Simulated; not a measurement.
Single-point calculation, with input and output: Sr₃Fe₂Br₂O₅ (part 1 of 2)

The run: single-point calculation of Sr₃Fe₂Br₂O₅ (I4/mmm, 12 atoms in the cell). Method and program: DFT PBE+U, scalar-relativistic, plane waves, PAW, Ueff = 5.3 eV on Fe d, spin-polarised.

The structure derives from an entry of the Crystallography Open Database.

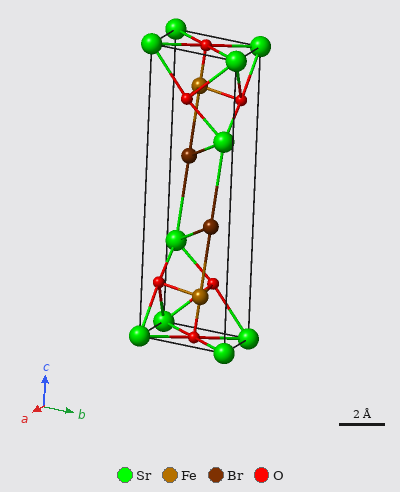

The structure (ball-and-stick view of the cell of the calculation, seen slightly off an axis).

Key numbers:

| quantity | value |
| --- | --- |
| outcome | converged |
| space group (tolerance 0.01 Å) | I4/mmm (139) |
| electrons treated | 106 |
| free energy | −28004.4986 eV |
| Fermi energy | 9.667 eV |
| gap on the k-point mesh | 0.58 eV |
| net moment of the cell | 10.00 μB |
| integrated absolute moment | 10.02 μB |
| pressure | 5.06 GPa |
| largest force (length of the vector) | 0.574 eV/Å |
| hardware | 4 threads of Arm Neoverse N1, 98 GiB of memory available, shared host |
| wall time | 86 s (CPU time 5.5 min) |
| peak memory | 1.2 GiB |

Notes:

The electronic state found may not be the lowest one. The program warns: another magnetic order may lie lower. The cell is under a pressure of 5.1 GPa at this level, so it is not at its equilibrium volume.

Input file:
```yaml
crystal:
  lattice:
    - [0.0, -3.95465, 0.0]
    - [3.95465, 0.0, 0.0]
    - [-1.977325, 1.977325, 12.7073]
  atoms:
    - { symbol: Sr, position: [0.14647, 0.14647, 0.29294] }
    - { symbol: Sr, position: [0.85353, 0.85353, 0.70706] }
    - { symbol: Sr, position: [0.0, 0.0, 0.0] }
    - { symbol: Fe, position: [0.42647, 0.42647, 0.85294], spin: 4.0 }
    - { symbol: Fe, position: [0.57353, 0.57353, 0.14706], spin: 4.0 }
    - { symbol: Br, position: [0.29987, 0.29987, 0.59974] }
    - { symbol: Br, position: [0.70013, 0.70013, 0.40026] }
    - { symbol: O, position: [0.08382, 0.58382, 0.16764] }
    - { symbol: O, position: [0.58382, 0.08382, 0.16764] }
    - { symbol: O, position: [0.91618, 0.41618, 0.83236] }
    - { symbol: O, position: [0.41618, 0.91618, 0.83236] }
    - { symbol: O, position: [0.5, 0.5, 0.0] }
magnetization:
  spin_polarized: true
basis:
  ecutwfc: 420
  fft_grid_basis: typed
kpoints:
  mp_grid: { grid: [6, 6, 6] }
hamiltonian:
  xc: pbe
  hubbard: { sites: [{ species: Fe, l: d, u_eff: 5.3 }] }
  pseudopotentials: { kind: paw }
scf:
  occupations: { method: gaussian, width: 0.05 }
output:
  forces: true
  stress: true
  eigenvalues: true
  bader: true
  write_density: true
  volumetric_format: npy
  populations: true
  elf: true
```

Run as:
```bash
dft run input.yaml --threads 4 --pin off --max-ram 8192MiB --backend cpu --events-out ev --progress --plain --runs-dir out
```

Log:
```
Sr: projections on atomic orbitals take those of the free atom [Ar 3d10] 4s2 4p6 5s2, of charge +0.00 (hamiltonian.pseudopotentials.projection_atoms); the dataset's partial waves leave at most 2.8e-6 of an orbital's norm unspanned inside its sphere
Fe: projections on atomic orbitals take those of the free atom [Ne] 3s2 3p6 3d6 4s2, of charge +0.00 (hamiltonian.pseudopotentials.projection_atoms); the dataset's partial waves leave at most 1.1e-6 of an orbital's norm unspanned inside its sphere
Br: projections on atomic orbitals take those of the free atom [Ar 3d10] 4s2 4p5, of charge +0.00 (hamiltonian.pseudopotentials.projection_atoms); the dataset's partial waves leave at most 2.8e-6 of an orbital's norm unspanned inside its sphere
O: projections on atomic orbitals take those of the free atom [He] 2s2 2p4, of charge +0.00 (hamiltonian.pseudopotentials.projection_atoms); the dataset's partial waves leave at most 1.9e-8 of an orbital's norm unspanned inside its sphere
Engine: dft, aarch64-unknown-linux-gnu
Pseudopotentials: kind: paw
Pseudopotential: Sr, paw, valence charge 10, recommended cutoff 420 eV (normal), Sr.paw
Pseudopotential: Fe, paw, valence charge 16, recommended cutoff 420 eV (normal), Fe.paw
Pseudopotential: Br, paw, valence charge 7, recommended cutoff 420 eV (normal), Br.paw
Pseudopotential: O, paw, valence charge 6, recommended cutoff 420 eV (normal), O.paw
Functional definition: PBE
  parameter kappa = 0.804
  parameter beta = 0.06672455060314922
  exchange = pbe_x(kappa = kappa, mu = beta*pi^2/3)
  correlation = pbe_c(beta = beta)
Crystal: 12 atoms, lattice volume = 198.733 Å³
Basis set: ecut = 420 eV, 3895 PW (Γ), exchange–correlation on 54×54×180 points (8 copies of the dense FFT grid, shifted against one another)
Bands: 69, of which v1, the nominal top of the filled ones, is band 53 counted from 1 (52 counted from 0)
Symmetry: 16 space group operations
Space group: I4/mmm (ITA 139), of the structure as read, at distance tolerance 5.8e-5 Å
Magnetic group: BNS 139.531 (UNI 1191), of the structure as read, at distance tolerance 5.8e-5 Å
k-points: 30 of 216
Non-local potential: Sr, projectors of the file, l = 0: 3, l = 1: 2, l = 2: 2
Non-local potential: Fe, projectors of the file, l = 0: 3, l = 1: 2, l = 2: 3, l = 3: 1
Non-local potential: Br, projectors of the file, l = 0: 2, l = 1: 2, l = 2: 2
Non-local potential: O, projectors of the file, l = 0: 2, l = 1: 2, l = 2: 1
PAW form: soft (Blöchl's): semilocal exchange-correlation on the pseudo side does not see the compensation charge
PAW one-centre angular grid: Sr, 110 points (default); XC on 64 Gauss nodes
PAW one-centre angular grid: Fe, 590 points (default); XC on 64 Gauss nodes
PAW one-centre angular grid: Br, 110 points (default); XC on 64 Gauss nodes
PAW one-centre angular grid: O, 110 points (default); XC on 64 Gauss nodes
Initial density: superposition of atomic densities (chi_scale 0.1, normalization cell, long waves kept (reshape's long-wave potential 0.59 eV rms))
Starting moments: Σ|m| = 8 μB on 2 of 12 sites
Initial wavefunctions: pseudopotential atomic-orbital guess
Functional: x = pbe(κ = 0.804, μ = 0.2195149727645171), c = pbe(β = 0.06672455060314922)
SCF iter   1: F=—  HF=-28006.201962 eV  |F-HF|=—  |Δ(HF+E_count)|=         —  Δρ=4.17e-2 (↑3.56e-2 ↓4.17e-2)  dr2=9.03e0  dr2_m=1.58e0  M=9.889 μB ∫|m|=9.890 μB  β_m=1.00  ethr=3.10e-3  ⟨swp⟩=9.7  Hψ=21221  notcnv=0  defer=30
preconditioner: auto → Resta (q_TF=auto, 2.457 Å⁻¹)  ε∞=4.6  [insulator: Δε(μ)=0.173 eV  Ē_g=12.808 eV  σ=0.050 eV  W_gap=0.98  n_scr=60 (ndim 8)  ℏωp=24.1 eV  f_vac=0.000  D(μ)=0.08/eV (n_scr^D=0)  ε∞_Penn≈4.6]
spin=Collinear: Resta preconditioning applied to the charge; magnetization (m = ρ↑ − ρ↓) channel mixes plain (no charge-response kernel on spin).
SCF iter   2: F=—  HF=-28004.712041 eV  |F-HF|=—  |Δ(HF+E_count)|=    1.49e0  Δρ=1.86e-2 (↑1.56e-2 ↓1.86e-2)  dr2=4.55e0  dr2_m=4.15e-2  M=10.000 μB ∫|m|=10.007 μB  β_m=1.00  ethr=3.10e-3  ⟨swp⟩=3.2  Hψ=7269  notcnv=0  defer=473
SCF iter   3: F=—  HF=-28003.986465 eV  |F-HF|=—  |Δ(HF+E_count)|=   7.26e-1  Δρ=7.81e-3 (↑6.97e-3 ↓7.81e-3)  dr2=5.93e-1  dr2_m=1.03e-2  M=9.999 μB ∫|m|=10.008 μB  β_m=0.30  ethr=3.10e-3  ⟨swp⟩=3.8  Hψ=7277  notcnv=0  defer=473
SCF iter   4: F=—  HF=-28004.172035 eV  |F-HF|=—  |Δ(HF+E_count)|=   1.86e-1  Δρ=5.25e-3 (↑4.67e-3 ↓5.25e-3)  dr2=1.37e-1  dr2_m=8.10e-3  M=10.000 μB ∫|m|=10.011 μB  β_m=0.30  ethr=5.59e-4  ⟨swp⟩=3.0  Hψ=7689  notcnv=0  defer=480
SCF iter   5: F=—  HF=-28004.331732 eV  |F-HF|=—  |Δ(HF+E_count)|=   1.60e-1  Δρ=2.92e-3 (↑2.92e-3 ↓1.83e-3)  dr2=2.08e-2  dr2_m=4.39e-3  M=10.000 μB ∫|m|=10.012 μB  β_m=1.00  ethr=1.29e-4  ⟨swp⟩=2.5  Hψ=7323  notcnv=0  defer=480
SCF iter   6: F=—  HF=-28004.421355 eV  |F-HF|=—  |Δ(HF+E_count)|=   8.96e-2  Δρ=1.77e-3 (↑6.35e-4 ↓1.77e-3)  dr2=8.37e-3  dr2_m=1.11e-3  M=10.000 μB ∫|m|=10.014 μB  β_m=0.30  ethr=1.96e-5  ⟨swp⟩=2.5  Hψ=7450  notcnv=0  defer=483
SCF iter   7: F=—  HF=-28004.458508 eV  |F-HF|=—  |Δ(HF+E_count)|=   3.72e-2  Δρ=6.75e-4 (↑5.03e-4 ↓6.75e-4)  dr2=1.16e-3  dr2_m=3.61e-4  M=10.000 μB ∫|m|=10.016 μB  β_m=1.00  ethr=7.90e-6  ⟨swp⟩=2.4  Hψ=6776  notcnv=0  defer=477
SCF iter   8: F=—  HF=-28004.478099 eV  |F-HF|=—  |Δ(HF+E_count)|=   1.96e-2  Δρ=2.64e-4 (↑2.64e-4 ↓2.57e-4)  dr2=1.72e-4  dr2_m=5.59e-5  M=10.000 μB ∫|m|=10.017 μB  β_m=1.00  ethr=1.09e-6  ⟨swp⟩=2.1  Hψ=6826  notcnv=0  defer=477
SCF iter   9: F=—  HF=-28004.487628 eV  |F-HF|=—  |Δ(HF+E_count)|=   9.53e-3  Δρ=1.59e-4 (↑1.02e-4 ↓1.59e-4)  dr2=7.09e-5  dr2_m=1.20e-5  M=10.000 μB ∫|m|=10.018 μB  β_m=1.00  ethr=1.62e-7  ⟨swp⟩=2.1  Hψ=6850  notcnv=0  defer=477
SCF iter  10: F=—  HF=-28004.492778 eV  |F-HF|=—  |Δ(HF+E_count)|=   5.15e-3  Δρ=1.19e-4 (↑6.66e-5 ↓1.19e-4)  dr2=4.19e-5  dr2_m=4.88e-6  M=10.000 μB ∫|m|=10.019 μB  β_m=0.30  ethr=6.69e-8  ⟨swp⟩=2.2  Hψ=7213  notcnv=0  defer=477
Mixer restart at iter 10: flushing history
spin-set hold released at iteration 10 (site moments contracting): the magnetisation degrees of freedom join the quasi-Newton model from the next iteration; the mixer history was flushed
SCF iter  11: F=—  HF=-28004.495557 eV  |F-HF|=—  |Δ(HF+E_count)|=   2.78e-3  Δρ=1.35e-4 (↑6.37e-5 ↓1.35e-4)  dr2=3.85e-5  dr2_m=9.53e-6  M=10.000 μB ∫|m|=10.019 μB  β_m=0.65  ethr=3.95e-8  ⟨swp⟩=2.0  Hψ=6845  notcnv=0  defer=477
SCF iter  12: F=—  HF=-28004.498538 eV  |F-HF|=—  |Δ(HF+E_count)|=   2.98e-3  Δρ=1.06e-4 (↑4.37e-5 ↓1.06e-4)  dr2=1.34e-5  dr2_m=5.84e-6  M=10.000 μB ∫|m|=10.020 μB  β_m=0.82  ethr=3.63e-8  ⟨swp⟩=3.0  Hψ=7988  notcnv=0  defer=477
SCF iter  13: F=—  HF=-28004.498562 eV  |F-HF|=—  |Δ(HF+E_count)|=   2.41e-5  Δρ=7.39e-5 (↑5.63e-5 ↓7.39e-5)  dr2=2.61e-5  dr2_m=7.12e-7  M=10.000 μB ∫|m|=10.020 μB  β_m=0.71  ethr=1.26e-8  ⟨swp⟩=2.4  Hψ=6899  notcnv=0  defer=477
SCF iter  14: F=—  HF=-28004.498559 eV  |F-HF|=—  |Δ(HF+E_count)|=   2.65e-6  Δρ=4.56e-5 (↑9.55e-6 ↓4.56e-5)  dr2=4.15e-6  dr2_m=7.52e-7  M=10.000 μB ∫|m|=10.020 μB  β_m=0.77  ethr=1.26e-8  ⟨swp⟩=2.2  Hψ=6733  notcnv=0  defer=477
SCF iter  15: F=—  HF=-28004.498559 eV  |F-HF|=—  |Δ(HF+E_count)|=   1.12e-7  Δρ=1.72e-5 (↑5.98e-6 ↓1.72e-5)  dr2=7.47e-7  dr2_m=1.03e-7  M=10.000 μB ∫|m|=10.020 μB  β_m=0.89  ethr=3.92e-9  ⟨swp⟩=1.6  Hψ=4624  notcnv=0  defer=477
SCF iter  16: F=-28004.498559 eV  HF=-28004.498559 eV  |F-HF|=9.37e-8  |Δ(HF+E_count)|=   2.87e-8  Δρ=4.08e-6 (↑4.08e-6 ↓3.98e-6)  dr2=7.83e-8  dr2_m=2.58e-9  M=10.000 μB ∫|m|=10.020 μB  ethr=9.43e-11  ⟨swp⟩=13.7  Hψ=23847  notcnv=0
SCF 1 converged in 16 iterations: F = -28004.498559 eV  dr2 = 7.83e-8
  greatest PAW one-centre occupation: 1.002 electrons in one spin orbital (limit 2), on the Fe atom at site 4 (counted from 0), in its partial waves of l = 1
```

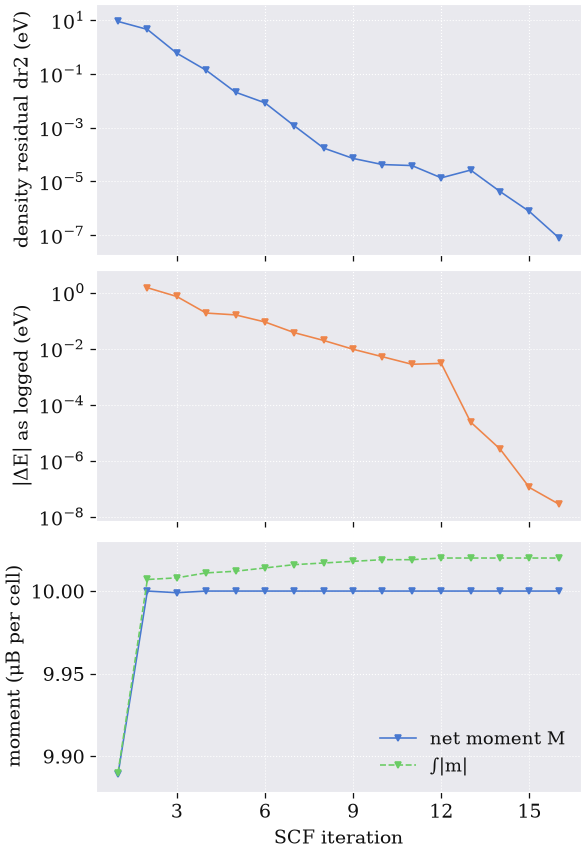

Convergence of the self-consistent field: density residual dr2, size of the energy change and magnetic moment against the SCF iteration. The residual falls almost steadily, with no more than small rises. The net moment goes from 9.9 to 10.0 μB per cell.

```
WARN: an SCF from antiferromagnetic starting moments (0.00, 0.00, 0.00, -4.20, 4.20, 0.00, 0.00, 0.00, 0.00, 0.00, 0.00, 0.00 Bohr magnetons, atom by atom) was not made, by what the run has read of turns of its moments that order reads lower: the deck asks for what bars it, or types moments that do (magnetization.spin_polarized, in the input reference, names some of the keys), or the run goes by scf.lower_state_search: light, the default, which as a rule tries one only behind a close that has lost an order of both signs, or on which an open d or half-filled 4f shell of a PAW file has lost a moment that was set nearer to Hund's than to what is left; or, under a Hubbard U, one that names an f shell that the input leaves bare beside given moments, or a larger moment for a shell of low spin that is given one. standard, with a start from the atoms, tries one behind each close (in a relaxation, ahead of its steps or at their end). To set out from that order, type those moments (crystal.atoms[].spin; where shells were raised to Hund's moment, beside crystal.symmetry.detect: false) under scf.lower_state_search: light. The bands of the close that named these starting moments, or of the one ahead of a search that led to it (under cold or Methfessel-Paxton smearing those of the Gaussian ahead of it) read a cost of -273.78 meV for the turn to them, carried on from a small turn (-273.78 by the pairs of d shells alone)
SCF converged after 16 iterations
Magnetization: 10.0000 μB (58.0000 up, 48.0000 down)
Absolute magnetization: 10.0194 μB (∫|ρ↑−ρ↓|, with the PAW one-centre terms)
Spin contamination: 0.0113 ħ² per cell (⟨S²⟩ above its minimum at these occupations)
Per-site moments (μB) at R_I (Å): [(0.0019005415455419204, 1.0472134192680025), (0.001900541545542442, 1.0472134192680025), (-0.0014061076911950521, 1.1534984307904945), (3.827414513892441, 0.7708534094249997), (3.8274145138924376, 0.770853409425), (0.023328791288765662, 1.2833613779657358), (0.023328791288764427, 1.2833613779657358), (0.21540062105901447, 0.8227493098636027), (0.21540062105901378, 0.8227493098636027), (0.21540062105901417, 0.8227493098636027), (0.21540062105901384, 0.8227493098636027), (0.2716794572994847, 0.7708534094249997)]
Free energy (F): -28004.498559 eV
Harris-Foulkes:  -28004.498559 eV  (|F-HF|=9.37e-8)
Internal energy: -28004.498559 eV  (E = F + TS)
E sigma→0 (E₀):  -28004.498559 eV
Fermi energy:    9.667133 eV
```
